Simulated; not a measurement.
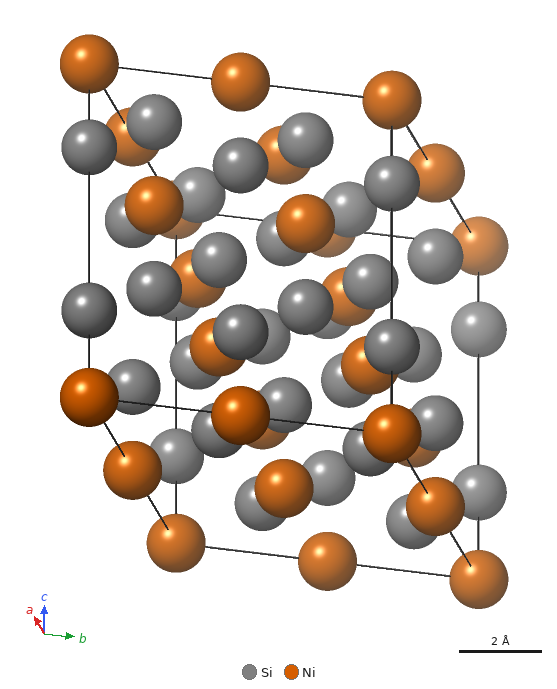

The image is a spheres-only drawing of a crystal, viewed from a general direction. One conventional unit cell is framed, with atoms on its boundary repeated.

Si₂Ni, space group R3m (No. 160), a = 7.62 Å, b = 7.62 Å, c = 9.34 Å, α = 90.00°, β = 90.00°, γ = 120.00°.

Setup: DFT PBEsol, scalar-relativistic, plane waves, PAW; 420 eV cutoff, k-points about 0.12 Å⁻¹ apart, Gaussian smearing of 0.15 eV, no spin polarisation (a spin-restricted run, not always the ground state).

**What is the band gap, if any?**

No gap: in this calculation bands cross the Fermi level.

**What pressure does the calculation give for this cell?**

The computed pressure is 0.0 GPa, close to zero.

The initial geometry was a structure as deposited in the Crystallography Open Database. The cell was then strained or its atoms displaced on purpose. It was run through an electronic-structure code as a DFT input.

The PBEsol single point behind this (12 atoms in its input) took 1.8 min of wall time on one thread of Intel Xeon Platinum 8259CL (Skylake/Cascade Lake), with a peak memory of 1 GiB. The host was shared, and the program was a development build.
